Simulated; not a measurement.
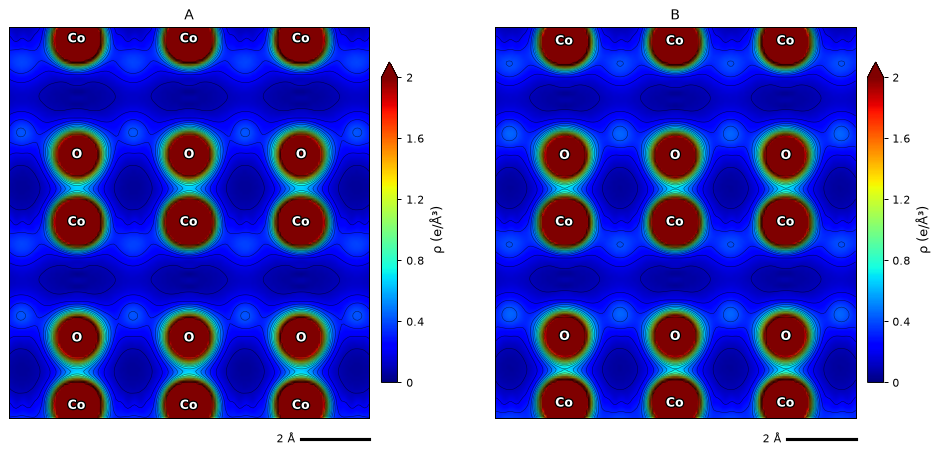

CoO. The valence charge density (pseudo) of two cells that differ in size, on the (100) plane of each (indices in the axes of the calculation cell), at one length scale and on one colour scale: A has 12.3 Å³ an atom and B 11.8.

Space group P6₃mc; a cell that goes back to a database of computed crystals (as listed there, or changed since), not necessarily the ambient phase; the program warned that a starting moment wasn't kept; spin-polarised.

Method: Kohn-Sham DFT of a periodic cell, LDA, built-in PAW.

In a PAW calculation such maps are meaningful between the atoms, not at the nuclei.

What changes from the larger cell to the smaller?

From the larger cell to the smaller, the shortest Co–O contact goes from 1.96 to 1.94 Å, and the density at its midpoint from 0.65 to 0.69 e/Å³; the pressure goes from −23 to −20 GPa.

Of two timed runs behind this (LDA single point; inputs of 4 atoms), the shorter took 27 s of wall time and the longer 28 s, on 2 threads of Arm Neoverse V1. The hosts were shared, so the times are rough. The program was a development build.
